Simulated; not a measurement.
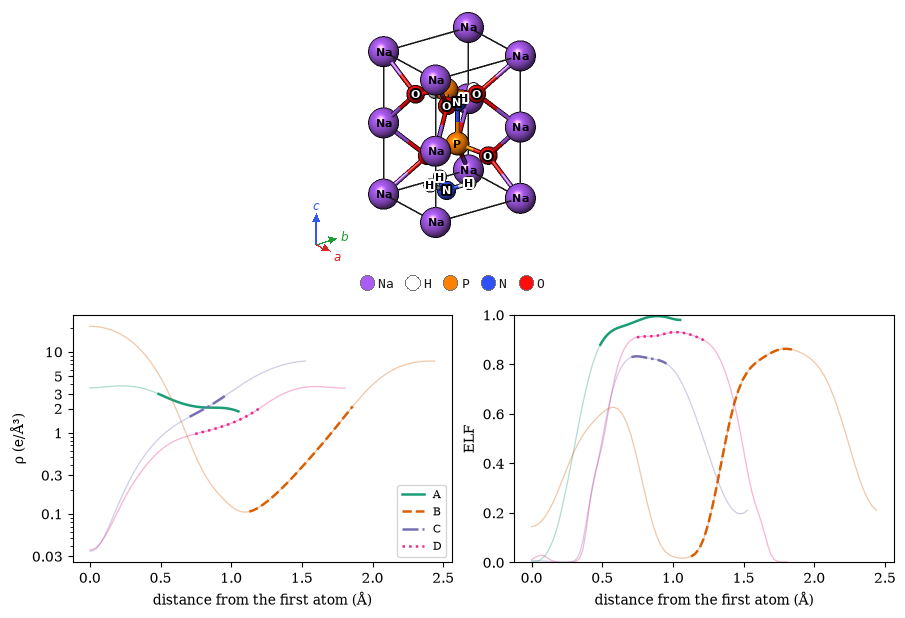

NaPH$_{3}$NO$_{3}$. Valence electron density and ELF along straight lines between neighbouring atoms. Thin, pale parts lie inside the atomic spheres. The structure is drawn too.

Space group P6₃; a structure from a database of computed crystals, not necessarily the ambient phase.

Method: DFT, PBE, plane-wave PAW, default files, scalar-relativistic.

Core electrons are frozen (PAW), and the valence fields are smoothed inside the atomic spheres.

Which curve belongs to which contact (Na–O, N–H, P–N and P–O)? The first atom named is at distance zero.

Answer. Curve A: N–H (1.05 Å): ρ at the midpoint is about 2.8 e/Å³; the ELF climbs to about 1 towards the hydrogen, as it does in any bond to H; a covalent bond by its length. Curve B: Na–O (2.44 Å): the density is about 0.13 e/Å³ at the midpoint; the ELF peaks at about 0.85 in the valence shell of O, 0.6 Å from its nucleus, and is about 0.10 at the midpoint (a closed-shell, largely ionic contact). Curve C: P–O (1.53 Å): ρ is about 1.8 e/Å³ halfway; the ELF peaks at about 0.85 between the atoms, as expected for a shared but strongly polarised pair. Curve D: P–N (1.81 Å): ρ is about 1.2 e/Å³ halfway; the ELF peaks at about 0.95 between the atoms: a shared but strongly polarised pair.

Timing: the run behind this (18 atoms in its input) needed 14 s of wall time on one thread of Intel Xeon Platinum 8488C (Sapphire Rapids). The command was `dft run input.yaml --threads 1 --pin off --max-ram 2560MiB --backend cpu --events-out ev --progress --plain --runs-dir out`. The host was shared, and the program was a development build.
